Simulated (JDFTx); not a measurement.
# Band-structure run of CaO

- system: CaO (2 atoms in the cell)
- method: Kohn-Sham DFT of a periodic cell, r2SCAN, SG15-PBE-1.2, no spin polarisation (JDFTx 1.7.0 (patched build))

The structure derives from a Materials Project entry.

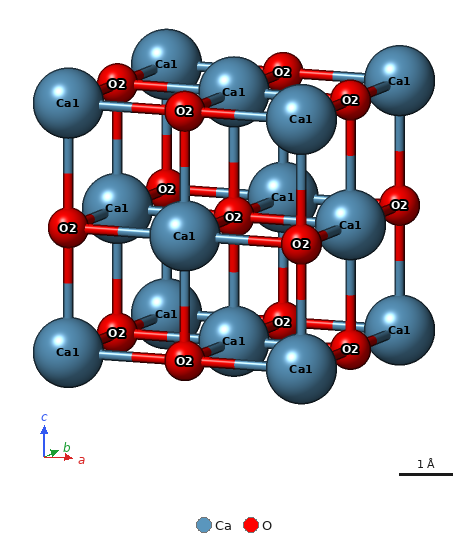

Fig. 1: The input geometry (ball-and-stick view of the cell 4 times as large as that of the calculation, set on its symmetry axes, seen slightly off an axis; atoms are numbered from 1 in the order of the input). An atom can appear more than once, as a periodic image.

## Summary

| quantity | value |
| --- | --- |
| outcome | converged |
| space group (tolerance 0.01 Å) | Fm-3m (225) |
| electrons treated | 16 |
| gap on the band path | 4.27 eV |
| hardware | 1 thread of Arm Neoverse V1, 24 GiB of memory available, shared host |
| wall time | 3.1 min |
| peak memory | 0.11 GiB |

## Remarks

Points of doubt noted for this run: coarse mesh; metagga forces on grid.

## Input file
```
lattice \
    0.0000000000     4.5420619907     4.5420619907 \
    4.5420619907     0.0000000000     4.5420619907 \
    4.5420619907     4.5420619907     0.0000000000
coords-type Lattice
ion Ca     0.0000000000     0.0000000000     0.0000000000 1
ion O      0.5000000000     0.5000000000     0.5000000000 1

ion-species pseudo/Ca.upf
ion-species pseudo/O.upf
elec-cutoff 50 400
elec-ex-corr mgga-x-r2scan mgga-c-r2scan
elec-smearing Fermi 0.0018374661
elec-n-bands 14
electronic-minimize nIterations 30 energyDiffThreshold 1e-06
davidson-band-ratio 1.3
forces-output-coords Cartesian
include path.kpoints
symmetries none
fix-electron-density run.$VAR

dump-name bands.$VAR
dump End Ecomponents EigStats BandEigs Kpoints Forces
```

## File path.kpoints
```
kpoint +0.0000000000 +0.0000000000 +0.0000000000 0.020000000000
kpoint +0.0714285714 +0.0000000000 +0.0714285714 0.020000000000
kpoint +0.1428571429 +0.0000000000 +0.1428571429 0.020000000000
kpoint +0.2142857143 +0.0000000000 +0.2142857143 0.020000000000
kpoint +0.2857142857 +0.0000000000 +0.2857142857 0.020000000000
kpoint +0.3571428571 +0.0000000000 +0.3571428571 0.020000000000
kpoint +0.4285714286 +0.0000000000 +0.4285714286 0.020000000000
kpoint +0.5000000000 +0.0000000000 +0.5000000000 0.020000000000
kpoint +0.5000000000 +0.0833333333 +0.5833333333 0.020000000000
kpoint +0.5000000000 +0.1666666667 +0.6666666667 0.020000000000
kpoint +0.5000000000 +0.2500000000 +0.7500000000 0.020000000000
kpoint +0.4375000000 +0.3125000000 +0.7500000000 0.020000000000
kpoint +0.3750000000 +0.3750000000 +0.7500000000 0.020000000000
kpoint +0.3281250000 +0.3281250000 +0.6562500000 0.020000000000
kpoint +0.2812500000 +0.2812500000 +0.5625000000 0.020000000000
kpoint +0.2343750000 +0.2343750000 +0.4687500000 0.020000000000
kpoint +0.1875000000 +0.1875000000 +0.3750000000 0.020000000000
kpoint +0.1406250000 +0.1406250000 +0.2812500000 0.020000000000
kpoint +0.0937500000 +0.0937500000 +0.1875000000 0.020000000000
kpoint +0.0468750000 +0.0468750000 +0.0937500000 0.020000000000
kpoint +0.0000000000 +0.0000000000 +0.0000000000 0.020000000000
kpoint +0.0833333333 +0.0833333333 +0.0833333333 0.020000000000
kpoint +0.1666666667 +0.1666666667 +0.1666666667 0.020000000000
kpoint +0.2500000000 +0.2500000000 +0.2500000000 0.020000000000
kpoint +0.3333333333 +0.3333333333 +0.3333333333 0.020000000000
kpoint +0.4166666667 +0.4166666667 +0.4166666667 0.020000000000
kpoint +0.5000000000 +0.5000000000 +0.5000000000 0.020000000000
kpoint +0.5250000000 +0.4500000000 +0.5250000000 0.020000000000
kpoint +0.5500000000 +0.4000000000 +0.5500000000 0.020000000000
kpoint +0.5750000000 +0.3500000000 +0.5750000000 0.020000000000
kpoint +0.6000000000 +0.3000000000 +0.6000000000 0.020000000000
kpoint +0.6250000000 +0.2500000000 +0.6250000000 0.020000000000
kpoint +0.5625000000 +0.2500000000 +0.6875000000 0.020000000000
kpoint +0.5000000000 +0.2500000000 +0.7500000000 0.020000000000
kpoint +0.5000000000 +0.2916666667 +0.7083333333 0.020000000000
kpoint +0.5000000000 +0.3333333333 +0.6666666667 0.020000000000
kpoint +0.5000000000 +0.3750000000 +0.6250000000 0.020000000000
kpoint +0.5000000000 +0.4166666667 +0.5833333333 0.020000000000
kpoint +0.5000000000 +0.4583333333 +0.5416666667 0.020000000000
kpoint +0.5000000000 +0.5000000000 +0.5000000000 0.020000000000
kpoint +0.4791666667 +0.4791666667 +0.5416666667 0.020000000000
kpoint +0.4583333333 +0.4583333333 +0.5833333333 0.020000000000
kpoint +0.4375000000 +0.4375000000 +0.6250000000 0.020000000000
kpoint +0.4166666667 +0.4166666667 +0.6666666667 0.020000000000
kpoint +0.3958333333 +0.3958333333 +0.7083333333 0.020000000000
kpoint +0.3750000000 +0.3750000000 +0.7500000000 0.020000000000
kpoint +0.6250000000 +0.2500000000 +0.6250000000 0.020000000000
kpoint +0.5833333333 +0.1666666667 +0.5833333333 0.020000000000
kpoint +0.5416666667 +0.0833333333 +0.5416666667 0.020000000000
kpoint +0.5000000000 +0.0000000000 +0.5000000000 0.020000000000
```

Launched with:
```bash
jdftx -c 1 -i bands.in -o bands.out
```

## What the program printed
```
*************** JDFTx 1.7.0 (patched build) ***************

Input parsed successfully to the following command list (including defaults):
[... the input with its defaults ...]

---------- Initializing the Grid ----------
R =
[            0      4.54206      4.54206  ]
[      4.54206            0      4.54206  ]
[      4.54206      4.54206            0  ]
unit cell volume = 187.408
G =
[  -0.691667   0.691667   0.691667  ]
[   0.691667  -0.691667   0.691667  ]
[   0.691667   0.691667  -0.691667  ]
Minimum fftbox size, Smin = [  60  60  60  ]
Chosen fftbox size, S = [  60  60  60  ]

---------- Initializing tighter grid for wavefunction operations ----------
R =
[            0      4.54206      4.54206  ]
[      4.54206            0      4.54206  ]
[      4.54206      4.54206            0  ]
unit cell volume = 187.408
G =
[  -0.691667   0.691667   0.691667  ]
[   0.691667  -0.691667   0.691667  ]
[   0.691667   0.691667  -0.691667  ]
Minimum fftbox size, Smin = [  44  44  44  ]
Chosen fftbox size, S = [  48  48  48  ]

---------- Exchange Correlation functional ----------
Initialized LibXC exchange functional 'Re-regularized SCAN exchange by Furness et al'
Initialized LibXC correlation functional 'Re-regularized SCAN correlation by Furness et al'

---------- Setting up pseudopotentials ----------
Width of ionic core gaussian charges (only for fluid interactions / plotting) set to 0

Reading pseudopotential file 'pseudo/Ca.upf':
  'Ca' pseudopotential, 'PBE' functional
  Generated using ONCVPSP code by D. R. Hamann
  10 valence electrons, 0 orbitals, 6 projectors, 602 radial grid points, with lMax = 2
  Core radius for overlap checks: 2.06 bohrs.

Reading pseudopotential file 'pseudo/O.upf':
  'O' pseudopotential, 'PBE' functional
  Generated using ONCVPSP code by D. R. Hamann
  6 valence electrons, 0 orbitals, 4 projectors, 602 radial grid points, with lMax = 1
  Core radius for overlap checks: 1.29 bohrs.

Initialized 2 species with 2 total atoms.

Folded 50 k-points by 1x1x1 to 50 k-points.

---------- Setting up k-points, bands, fillings ----------
No reducable k-points.
Computing the number of bands and number of electrons
Calculating initial fillings.
nElectrons:  16.000000   nBands: 14   nStates: 50

----- Setting up reduced wavefunction bases (one per k-point) -----
average nbasis = 3168.860 , ideal nbasis = 3164.741

---------- Setting up ewald sum ----------
Optimum gaussian width for ewald sums = 2.062926 bohr.
Real space sum over 1331 unit cells with max indices [  5  5  5  ]
Reciprocal space sum over 2197 terms with max indices [  6  6  6  ]

---------- Allocating electronic variables ----------
Reading n from file 'run.n' ... done
Reading tau from file 'run.tau' ... done
Initializing wave functions:  (No orbitals for LCAO)  bandwidth-limited random numbers

----------- Band structure minimization -------------
Minimization will be done independently for each quantum number.

---- Minimization of quantum number:     0  [ +0.0000000 +0.0000000 +0.0000000 ]  0.040000000 ----
BandDavidson: Iter:   0  Eband: +0.298161524868949
BandDavidson: Iter:   1  Eband: +0.114499425992486  dEband: -1.836621e-01
BandDavidson: Iter:   2  Eband: +0.068576095769155  dEband: -4.592333e-02
BandDavidson: Iter:   3  Eband: +0.056717355805181  dEband: -1.185874e-02
[... 783 lines of inner loops ...]
BandDavidson: Iter:  10  Eband: +0.065144116336756  dEband: -1.693578e-06
BandDavidson: Iter:  11  Eband: +0.065143690495898  dEband: -4.258409e-07
BandDavidson: Converged (dEband<1.000000e-06)
	FillingsUpdate:  mu: +0.380872851  nElectrons: 16.000000

Dumping 'bands.eigStats' ...
	eMin: -1.170690 at state 20 ( [ +0.000000 +0.000000 +0.000000 ] spin 0 )
	HOMO: +0.273635 at state 0 ( [ +0.000000 +0.000000 +0.000000 ] spin 0 )
	mu  : +0.380873
	LUMO: +0.430450 at state 49 ( [ +0.500000 +0.000000 +0.500000 ] spin 0 )
	eMax: +0.823674 at state 33 ( [ +0.500000 +0.250000 -0.250000 ] spin 0 )
	HOMO-LUMO gap: +0.156815
	Optical gap  : +0.170996 at state 49 ( [ +0.500000 +0.000000 +0.500000 ] spin 0 )
Done!
```
